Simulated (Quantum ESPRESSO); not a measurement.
## Run report: Cr2C, band-structure run (part 2 of 2)

The same run, continued: Cr2C (P-3m1, 3 atoms in the cell); Kohn-Sham DFT of a periodic cell, LDA, GBRV 1.5 LDA, spin-polarised (Quantum ESPRESSO 7.5); cutoff 612.26 eV, 11×11×6 k-mesh, fermi-dirac of 0.05 eV, collinear spins. The structure derives from a Materials Project entry.

Geometry of the input (Å; fractional positions):
```
2.8155  0.0000  0.0000
-1.4078  2.4383  0.0000
0.0000  0.0000  4.2309
Cr 0.3333  0.6667  0.7533
Cr 0.6667  0.3333  0.2467
C  0.0000  0.0000  0.5000
```

The program's output, continued:
```
        k(   72) = (   0.0000000   0.6313449  -0.3335304), wk =   0.0082645
        k(   73) = (   0.0000000   0.7891811  -0.1667652), wk =   0.0082645
        k(   74) = (   0.0000000   0.7891811  -0.3335304), wk =   0.0082645
        k(   75) = (  -0.1366902   0.3945906  -0.1667652), wk =   0.0165289
        k(   76) = (  -0.1366902   0.3945906  -0.3335304), wk =   0.0165289
        k(   77) = (  -0.1366902   0.5524268  -0.1667652), wk =   0.0165289
        k(   78) = (  -0.1366902   0.5524268  -0.3335304), wk =   0.0165289
        k(   79) = (  -0.1366902   0.7102630  -0.1667652), wk =   0.0165289
        k(   80) = (  -0.1366902   0.7102630  -0.3335304), wk =   0.0165289
        k(   81) = (  -0.2733804   0.6313449  -0.1667652), wk =   0.0165289
        k(   82) = (  -0.2733804   0.6313449  -0.3335304), wk =   0.0165289
        k(   83) = (  -0.2733804   0.7891811  -0.1667652), wk =   0.0165289
        k(   84) = (  -0.2733804   0.7891811  -0.3335304), wk =   0.0165289

     Dense  grid:    22519 G-vectors     FFT dimensions: (  36,  36,  50)

     Smooth grid:     8003 G-vectors     FFT dimensions: (  24,  24,  36)

     Check: negative core charge=   -0.000011
     Generating pointlists ...
     new r_m :   0.1897 (alat units)  1.5177 (a.u.) for type    1
     new r_m :   0.1897 (alat units)  1.5177 (a.u.) for type    2

     Initial potential from superposition of free atoms

     starting charge      29.9999, renormalised to      32.0000

     negative rho (up, down):  6.287E-04 4.035E-04
     Starting wfcs are   24 randomized atomic wfcs +    3 random wfcs

     Self-consistent Calculation

     iteration #  1     ecut=    45.00 Ry     beta= 0.30
     Davidson diagonalization with overlap
     ethr =  1.00E-02,  avg # of iterations =  5.3

     negative rho (up, down):  8.123E-04 1.037E-03

     total energy              =    -361.39212526 Ry
     estimated scf accuracy    <       5.58198158 Ry

     total magnetization       =     1.52 Bohr mag/cell
     absolute magnetization    =     1.63 Bohr mag/cell

     iteration #  2     ecut=    45.00 Ry     beta= 0.30
     Davidson diagonalization with overlap
     ethr =  1.00E-02,  avg # of iterations =  2.0

     negative rho (up, down):  5.017E-04 1.166E-03

     total energy              =    -362.40859375 Ry
     estimated scf accuracy    <       0.37595440 Ry

     total magnetization       =     2.11 Bohr mag/cell
     absolute magnetization    =     2.44 Bohr mag/cell

     iteration #  3     ecut=    45.00 Ry     beta= 0.30
     Davidson diagonalization with overlap
     ethr =  1.17E-03,  avg # of iterations =  1.2

     negative rho (up, down):  3.111E-04 1.324E-03

     total energy              =    -362.48484568 Ry
     estimated scf accuracy    <       0.07457477 Ry

     total magnetization       =     1.79 Bohr mag/cell
     absolute magnetization    =     2.08 Bohr mag/cell

     iteration #  4     ecut=    45.00 Ry     beta= 0.30
     Davidson diagonalization with overlap
     ethr =  2.33E-04,  avg # of iterations =  1.6

     negative rho (up, down):  4.063E-05 1.388E-03

     total energy              =    -362.50937497 Ry
     estimated scf accuracy    <       0.03100371 Ry

     total magnetization       =     1.54 Bohr mag/cell
     absolute magnetization    =     1.81 Bohr mag/cell

     iteration #  5     ecut=    45.00 Ry     beta= 0.30
     Davidson diagonalization with overlap
     ethr =  9.69E-05,  avg # of iterations =  1.5

     negative rho (up, down):  1.003E-04 1.143E-03

     total energy              =    -362.52105890 Ry
     estimated scf accuracy    <       0.01177640 Ry

     total magnetization       =     0.85 Bohr mag/cell
     absolute magnetization    =     1.06 Bohr mag/cell

     iteration #  6     ecut=    45.00 Ry     beta= 0.30
     Davidson diagonalization with overlap
     ethr =  3.68E-05,  avg # of iterations =  1.8

     negative rho (up, down):  2.876E-04 7.651E-04

     total energy              =    -362.52815952 Ry
     estimated scf accuracy    <       0.01241839 Ry

     total magnetization       =     0.24 Bohr mag/cell
     absolute magnetization    =     0.36 Bohr mag/cell

     iteration #  7     ecut=    45.00 Ry     beta= 0.30
     Davidson diagonalization with overlap
     ethr =  3.68E-05,  avg # of iterations =  1.5

     negative rho (up, down):  3.859E-04 7.222E-04

     total energy              =    -362.53038767 Ry
     estimated scf accuracy    <       0.00055945 Ry

     total magnetization       =     0.02 Bohr mag/cell
     absolute magnetization    =     0.08 Bohr mag/cell

     iteration #  8     ecut=    45.00 Ry     beta= 0.30
     Davidson diagonalization with overlap
     ethr =  1.75E-06,  avg # of iterations =  2.5

     negative rho (up, down):  4.943E-04 5.441E-04

     total energy              =    -362.53115752 Ry
     estimated scf accuracy    <       0.00103526 Ry

     total magnetization       =     0.18 Bohr mag/cell
     absolute magnetization    =     0.25 Bohr mag/cell

     iteration #  9     ecut=    45.00 Ry     beta= 0.30
     Davidson diagonalization with overlap
     ethr =  1.75E-06,  avg # of iterations =  1.5

     negative rho (up, down):  5.203E-04 5.190E-04

     total energy              =    -362.53177079 Ry
     estimated scf accuracy    <       0.00004596 Ry

     total magnetization       =     0.03 Bohr mag/cell
     absolute magnetization    =     0.05 Bohr mag/cell

     iteration # 10     ecut=    45.00 Ry     beta= 0.30
     Davidson diagonalization with overlap
     ethr =  1.44E-07,  avg # of iterations =  1.9

     negative rho (up, down):  5.195E-04 5.195E-04

     total energy              =    -362.53181351 Ry
     estimated scf accuracy    <       0.00000788 Ry

     total magnetization       =    -0.00 Bohr mag/cell
     absolute magnetization    =     0.01 Bohr mag/cell

     iteration # 11     ecut=    45.00 Ry     beta= 0.30
     Davidson diagonalization with overlap
     ethr =  2.46E-08,  avg # of iterations =  2.0

     negative rho (up, down):  5.234E-04 5.155E-04

     total energy              =    -362.53181349 Ry
     estimated scf accuracy    <       0.00000033 Ry

     total magnetization       =     0.00 Bohr mag/cell
     absolute magnetization    =     0.00 Bohr mag/cell

     iteration # 12     ecut=    45.00 Ry     beta= 0.30
     Davidson diagonalization with overlap
     ethr =  1.04E-09,  avg # of iterations =  2.2

     negative rho (up, down):  5.195E-04 5.190E-04

     total energy              =    -362.53181530 Ry
     estimated scf accuracy    <       0.00000067 Ry

     total magnetization       =    -0.01 Bohr mag/cell
     absolute magnetization    =     0.01 Bohr mag/cell

     iteration # 13     ecut=    45.00 Ry     beta= 0.30
     Davidson diagonalization with overlap
     ethr =  1.04E-09,  avg # of iterations =  2.0

     negative rho (up, down):  5.194E-04 5.190E-04

     total energy              =    -362.53181599 Ry
     estimated scf accuracy    <          7.1E-09 Ry

     total magnetization       =    -0.00 Bohr mag/cell
     absolute magnetization    =     0.00 Bohr mag/cell

     iteration # 14     ecut=    45.00 Ry     beta= 0.30
     Davidson diagonalization with overlap
     ethr =  2.21E-11,  avg # of iterations =  2.0

     negative rho (up, down):  5.191E-04 5.193E-04

     total energy              =    -362.53181599 Ry
     estimated scf accuracy    <          4.6E-09 Ry

     total magnetization       =    -0.00 Bohr mag/cell
     absolute magnetization    =     0.00 Bohr mag/cell

     iteration # 15     ecut=    45.00 Ry     beta= 0.30
     Davidson diagonalization with overlap
     ethr =  1.44E-11,  avg # of iterations =  2.0

     negative rho (up, down):  5.192E-04 5.192E-04

     Magnetic moment per site  (integrated on atomic sphere of radius R)
     atom   1 (R=0.190)  charge= 10.8644  magn=  0.0000
     atom   2 (R=0.190)  charge= 10.8644  magn=  0.0000
     atom   3 (R=0.190)  charge=  3.1037  magn= -0.0000

     End of self-consistent calculation

     Number of k-points >= 100: set verbosity='high' to print the bands.

     the Fermi energy is    17.8406 ev

!    total energy              =    -362.53181600 Ry
     estimated scf accuracy    <          9.8E-11 Ry
     smearing contrib. (-TS)   =      -0.00122997 Ry
     internal energy E=F+TS    =    -362.53058603 Ry

     The total energy is F=E-TS. E is the sum of the following terms:
     one-electron contribution =    -124.76784506 Ry
     hartree contribution      =      80.14448745 Ry
     xc contribution           =     -47.99152302 Ry
     ewald contribution        =    -269.91570540 Ry

     total magnetization       =     0.00 Bohr mag/cell
     absolute magnetization    =     0.00 Bohr mag/cell

     convergence has been achieved in  15 iterations

     negative rho (up, down):  5.192E-04 5.192E-04

     Forces acting on atoms (cartesian axes, Ry/au):

     atom    1 type  1   force =    -0.00000000   -0.00000000   -0.01242804
     atom    2 type  1   force =     0.00000000   -0.00000000    0.01242804
     atom    3 type  2   force =     0.00000000    0.00000000    0.00000000

     Total force =     0.017576     Total SCF correction =     0.000046

     Computing stress (Cartesian axis) and pressure

     negative rho (up, down):  5.192E-04 5.192E-04
          total   stress  (Ry/bohr**3)                   (kbar)     P=     -115.70
  -0.00079854  -0.00000000  -0.00000000         -117.47       -0.00       -0.00
  -0.00000000  -0.00079854  -0.00000000           -0.00     -117.47       -0.00
   0.00000000   0.00000000  -0.00076238            0.00        0.00     -112.15

=------------------------------------------------------------------------------=
   JOB DONE.
=------------------------------------------------------------------------------=
```

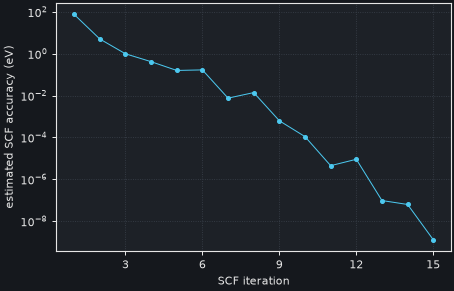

*Convergence of the self-consistent field: estimated SCF accuracy against the iteration.*

The field takes 15 iterations in all.

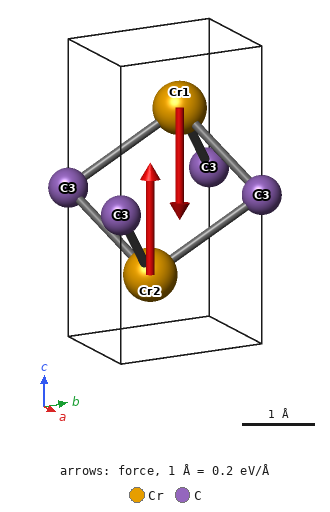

*Forces on the atoms as red arrows (ball-and-stick view of the cell of the calculation, seen slightly off an axis; atoms are numbered from 1 in the order of the input).*

The largest act on Cr1, Cr2 (0.32 eV/Å). The geometry is not a stationary point of this energy.

Summary:

| quantity | value |
| --- | --- |
| outcome | converged |
| space group (tolerance 0.01 Å) | P-3m1 (164) |
| electrons treated | 32 |
| free energy | −4932.4966 eV |
| Fermi energy of the self-consistent step | 17.841 eV |
| gap on the k-point mesh | none (metallic) |
| net moment of the cell | 0.00 μB |
| integrated absolute moment | 0.00 μB |
| pressure | −11.57 GPa |
| largest force (length of the vector) | 0.320 eV/Å |
| wall time | 77 s (CPU time 2.6 min) |
| peak memory | 0.26 GiB |

Notes on the run: negative rho. The cell is under a tension of 11.6 GPa at this level, so it is not at its volume of zero pressure.

Hardware: 2 MPI ranks of Arm Neoverse V1. The host was shared with other jobs.
